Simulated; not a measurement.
# Single-point calculation, with input and output: WTe2

WTe2 (P6₃/mmc, 6 atoms in the cell), computed with DFT, PBE, dispersion d3bj, plane waves, PAW, no spin polarisation.

The structure derives from a Materials Project entry.

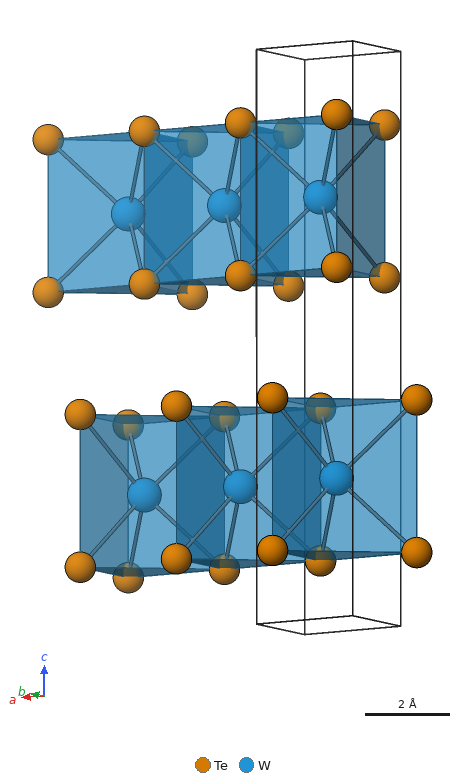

**Figure 1.** The structure (polyhedral view of the cell of the calculation, repeated 3 × 1 × 1, seen at an oblique angle; polyhedra are completed across the faces of the cell). An atom can appear more than once, as a periodic image.

## Input file
```yaml
crystal:
  lattice:
    - [3.4998984192, 0.0, 0.0]
    - [-1.7499492096, 3.0310009417, 0.0]
    - [0.0, 0.0, 13.7428122146]
  atoms:
    - { symbol: Te, position: [0.3333333333, 0.6666666667, 0.8828370364] }
    - { symbol: Te, position: [0.6666666667, 0.3333333333, 0.1171629636] }
    - { symbol: Te, position: [0.6666666667, 0.3333333333, 0.3828370364] }
    - { symbol: Te, position: [0.3333333333, 0.6666666667, 0.6171629636] }
    - { symbol: W, position: [0.3333333333, 0.6666666667, 0.25] }
    - { symbol: W, position: [0.6666666667, 0.3333333333, 0.75] }
basis:
  ecutwfc: 420
kpoints:
  mp_grid: { grid: [12, 12, 2] }
hamiltonian:
  xc: pbe
  dispersion: d3bj
scf:
  occupations: { method: tetrahedron }
output:
  forces: true
  eigenvalues: true
  stress: true
```

Run on 4 threads of AMD EPYC (Zen 5), 32 GiB of memory available, shared host.

Launched with:
```bash
dft run input.yaml --threads 4 --pin off --max-ram 10240MiB --backend cpu --events-out ev --progress --plain --runs-dir out
```

## Log
```
Warning: output.forces, output.stress, relax.cell or npt_langevin: where a Kohn–Sham band that disperses or a degenerate level is filled in part under the method tetrahedron, the forces or the stress that this run publishes need not agree with its energy (scf.occupations.method in the input reference, under Limitations); prefer a smearing scheme for the forces or the stress
Engine: dft, x86_64-unknown-linux-gnu
Pseudopotentials: kind: paw
Pseudopotential: Te, paw, valence charge 16, recommended cutoff 420 eV (normal), Te.paw
Pseudopotential: W, paw, valence charge 14, recommended cutoff 420 eV (normal), W.paw
Functional definition: PBE
  parameter kappa = 0.804
  parameter beta = 0.06672455060314922
  exchange = pbe_x(kappa = kappa, mu = beta*pi^2/3)
  correlation = pbe_c(beta = beta)
Crystal: 6 atoms, lattice volume = 145.786 Å³
Basis set: ecut = 420 eV, 2835 PW (Γ), exchange–correlation on 48×48×192 points (8 copies of the dense FFT grid, shifted against one another)
Bands: 56, of which v1, the nominal top of the filled ones, is band 46 counted from 1 (45 counted from 0)
Symmetry: 24 space group operations
Space group: P63/mmc (ITA 194), of the structure as read, at distance tolerance 5.3e-5 Å
k-points: 38 of 288
Non-local potential: Te, projectors of the file, l = 0: 2, l = 1: 2, l = 2: 2, l = 3: 2
Non-local potential: W, projectors of the file, l = 0: 3, l = 1: 2, l = 2: 2, l = 3: 1
PAW form: soft (Blöchl's): semilocal exchange-correlation on the pseudo side does not see the compensation charge
PAW one-centre angular grid: Te, 590 points (default); XC on 64 Gauss nodes
PAW one-centre angular grid: W, 590 points (default); XC on 64 Gauss nodes
Initial density: superposition of atomic densities (neutral atoms: chi_scale 0, normalization atom), corrected by the library's trained network
Initial wavefunctions: pseudopotential atomic-orbital guess
Functional: x = pbe(κ = 0.804, μ = 0.2195149727645171), c = pbe(β = 0.06672455060314922)
SCF iter   1: F=—  HF=-48692.996480 eV  |F-HF|=—  |Δ(HF+E_count)|=         —  Δρ=4.04e-3  dr2=8.52e-3  ethr=1.77e-3  ⟨swp⟩=6.7  Hψ=9282  notcnv=0  defer=4
preconditioner: auto → Resta (q_TF=auto, 2.527 Å⁻¹)  ε∞=6.6  [insulator: Δε(μ)=0.770 eV  Ē_g=7.803 eV  n_scr=52 (ndim 8)  ℏωp=18.5 eV  f_vac=0.013  ε∞_Penn≈6.6]
SCF iter   2: F=—  HF=-48693.003965 eV  |F-HF|=—  |Δ(HF+E_count)|=   7.48e-3  Δρ=2.35e-3  dr2=2.58e-3  ethr=9.26e-6  ⟨swp⟩=2.9  Hψ=4616  notcnv=0  defer=111
SCF iter   3: F=—  HF=-48693.008031 eV  |F-HF|=—  |Δ(HF+E_count)|=   4.07e-3  Δρ=7.84e-4  dr2=1.23e-3  ethr=2.80e-6  ⟨swp⟩=2.9  Hψ=3081  notcnv=0  defer=111
SCF iter   4: F=—  HF=-48693.008316 eV  |F-HF|=—  |Δ(HF+E_count)|=   2.85e-4  Δρ=1.07e-4  dr2=1.93e-5  ethr=1.34e-6  ⟨swp⟩=2.4  Hψ=2842  notcnv=0  defer=111
SCF iter   5: F=—  HF=-48693.008318 eV  |F-HF|=—  |Δ(HF+E_count)|=   2.19e-6  Δρ=4.30e-5  dr2=3.67e-6  ethr=2.10e-8  ⟨swp⟩=2.9  Hψ=3174  notcnv=0  defer=111
SCF iter   6: F=—  HF=-48693.008323 eV  |F-HF|=—  |Δ(HF+E_count)|=   4.40e-6  Δρ=1.22e-5  dr2=2.61e-7  ethr=3.99e-9  ⟨swp⟩=2.9  Hψ=3145  notcnv=0  defer=111
SCF iter   7: F=-48693.008323 eV  HF=-48693.008323 eV  |F-HF|=3.19e-9  |Δ(HF+E_count)|=   1.10e-7  Δρ=4.03e-6  dr2=2.98e-8  ethr=1.09e-10  ⟨swp⟩=7.6  Hψ=7722  notcnv=0
SCF 1 converged in 7 iterations: F = -48693.008323 eV  dr2 = 2.98e-8
  greatest PAW one-centre occupation: 0.999 electrons in one spin orbital (limit 2), on the W atom at site 5 (counted from 0), in its partial waves of l = 0
```

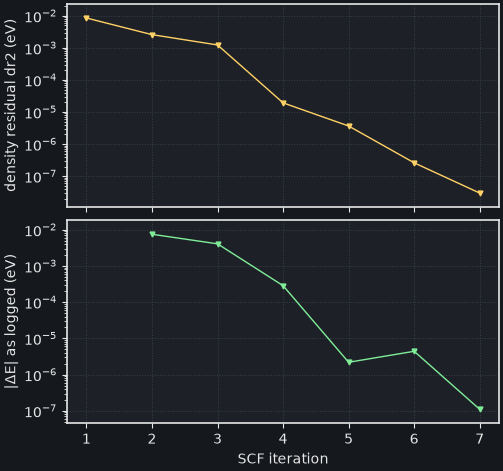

**Figure 2.** Convergence of the self-consistent field: density residual dr2 and size of the energy change against the SCF iteration. The residual falls at every step.

```
SCF converged after 7 iterations
Stability not checked: this state was not tested for a lower state beside it, because cold or Methfessel-Paxton smearing, or corrected tetrahedra, fill the levels in a way that the test cannot read (fill_not_monotonic; see scf.lower_state_search)
Free energy (F): -48693.008323 eV
Harris-Foulkes:  -48693.008323 eV  (|F-HF|=3.19e-9)
Internal energy: -48693.008323 eV  (E = F + TS)
E sigma→0 (E₀):  -48693.008323 eV
Fermi energy:    13.498663 eV
--- Per-component energies (eV) ---
  E_band       = -1158.032590
  E_kinetic    = 1628.702974
  E_local      = -6547.239160  (includes V_loc(G=0)·N_el)
  E_nonlocal   = -1236.542195
  E_hartree    = 3833.946470
  E_xc         = -1033.049541
  E_vxc        = -897.173019  (∫ρ·V_xc dr)
  E_paw        = -35776.951596  (= ΣΔE_a)
  E_vpaw       = -1773.674999  (= ΣTr[D̂ρ^β])
  E_aug_tail   = -0.000763  (compensation charges beyond the density's cutoff)
  E_ewald      = -9558.585044
  E_disp       = -3.289469  (pairwise vdW)
  E_smearing   = -0.000000  (= −TS)
  E_closure    = 0.000000  (closes the sum)
  Σ components = -48693.008323   (vs F -48693.008323, Δ=0.00e0)
--- Forces (eV/Å), atoms counted from 1 ---
  atom   1  Te    -0.00000000     0.00000000     0.00071104
  atom   2  Te    -0.00000000    -0.00000000    -0.00071104
  atom   3  Te     0.00000000    -0.00000000     0.00071104
  atom   4  Te    -0.00000000     0.00000000    -0.00071104
  atom   5  W      0.00000000     0.00000000     0.00000000
  atom   6  W     -0.00000000     0.00000000     0.00000000
  max |Σ_I F_I| component: 1.16e-17 eV/Å
--- Stress (GPa, compression-positive) ---
       -0.001447      -0.000000       0.000000
        0.000000      -0.001447       0.000000
        0.000000       0.000000      -0.010887
  P = ⅓ Tr σ = -0.0046 GPa (-0.046 kbar)
--- Band table (eV; the first three rows and the last of 38) ---
  k-point 0: bands = ["-60.4789", "-60.4789", "-24.7592", "-24.7592", "-24.7136", "-24.7136", "-24.7136", "-24.7136", "-23.3218", "-23.3218", "-23.3213", "-23.3213", "-23.3098", "-23.3098", "-23.3095", "-23.3095", "-23.2669", "-23.2669", "-23.2644", "-23.2644", "-23.2603", "-23.2584", "-23.2523", "-23.2523", "-23.2521", "-23.2504", "-23.2504", "-23.2501", "-0.0725", "0.3083", "0.9281", "1.5796", "6.7893", "8.3243", "9.9105", "11.5713", "11.5713", "11.5948", "11.5948", "12.2858", "12.4795", "12.4795", "12.5377", "12.5377", "13.0770", "13.4685", "16.4288", "16.4288", "16.5887", "16.5887", "16.5937", "16.5937", "16.9454", "16.9454", "18.5824", "19.3023"]
  k-point 1: bands = ["-60.4789", "-60.4789", "-24.7592", "-24.7592", "-24.7136", "-24.7136", "-24.7136", "-24.7136", "-23.3216", "-23.3216", "-23.3216", "-23.3216", "-23.3097", "-23.3097", "-23.3097", "-23.3097", "-23.2657", "-23.2657", "-23.2657", "-23.2657", "-23.2595", "-23.2595", "-23.2512", "-23.2512", "-23.2512", "-23.2512", "-23.2510", "-23.2510", "0.0713", "0.0713", "1.2929", "1.2929", "7.3839", "7.3839", "11.1474", "11.1474", "11.5827", "11.5827", "11.5827", "11.5827", "12.5087", "12.5087", "12.5087", "12.5087", "13.3747", "13.3747", "16.4586", "16.4586", "16.4586", "16.4586", "16.8185", "16.8185", "16.8185", "16.8185", "19.0364", "19.0364"]
  k-point 2: bands = ["-60.4787", "-60.4787", "-24.7606", "-24.7606", "-24.7204", "-24.7204", "-24.7157", "-24.7157", "-23.3203", "-23.3203", "-23.3199", "-23.3199", "-23.3104", "-23.3103", "-23.3088", "-23.3086", "-23.2671", "-23.2657", "-23.2645", "-23.2632", "-23.2595", "-23.2588", "-23.2520", "-23.2516", "-23.2512", "-23.2512", "-23.2496", "-23.2493", "0.0334", "0.4139", "1.0043", "1.6443", "6.9131", "8.4440", "9.8767", "11.2869", "11.3281", "11.6534", "11.6867", "12.0556", "12.3210", "12.3228", "12.3903", "12.4559", "13.2456", "13.3463", "16.1192", "16.1947", "16.2398", "16.3309", "16.3570", "16.4971", "16.7498", "16.7625", "19.0775", "19.7502"]
  k-point 37: bands = ["-60.4745", "-60.4745", "-24.7951", "-24.7951", "-24.7821", "-24.7821", "-24.7812", "-24.7812", "-23.3097", "-23.3097", "-23.3083", "-23.3083", "-23.3059", "-23.3059", "-23.2952", "-23.2952", "-23.2723", "-23.2723", "-23.2721", "-23.2721", "-23.2399", "-23.2399", "-23.2394", "-23.2394", "-23.2376", "-23.2376", "-23.2308", "-23.2308", "2.7536", "2.7536", "2.9425", "2.9425", "8.1663", "8.1663", "8.4048", "8.4048", "9.1651", "9.1651", "9.4568", "9.4568", "10.5584", "10.5584", "11.2419", "11.2419", "13.2645", "13.2645", "14.5697", "14.5697", "15.2316", "15.2316", "16.2131", "16.2131", "17.0756", "17.0756", "18.4897", "18.4897"]
```

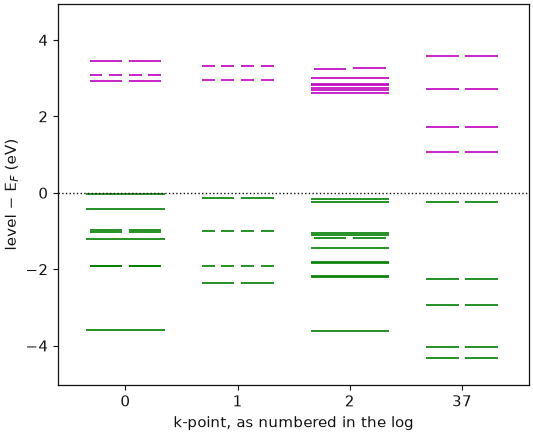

**Figure 3.** Kohn–Sham levels near the Fermi level (dotted) at the few k-points that the log prints; levels within 0.02 eV of each other stand side by side. Among these points the highest filled and lowest empty levels are 1.10 eV apart; the gap on the full mesh, 0.77 eV, has an edge at a point that isn't printed.

## Key numbers

| quantity | value |
| --- | --- |
| outcome | converged |
| space group (tolerance 0.01 Å) | P6₃/mmc (194) |
| electrons treated | 92 |
| free energy | −48693.0083 eV |
| Fermi energy | 13.499 eV |
| gap on the k-point mesh | 0.77 eV |
| pressure | 0.00 GPa |
| largest force (length of the vector) | 0.001 eV/Å |
| wall time | 1.2 s (CPU time 4.5 s) |
| peak memory | 0.69 GiB |

Settings chosen away from the usual ones: scf.occupations.width removed; scf.occupations.method set to tetrahedron (from gaussian). Spin–orbit coupling is left out, which matters for W.
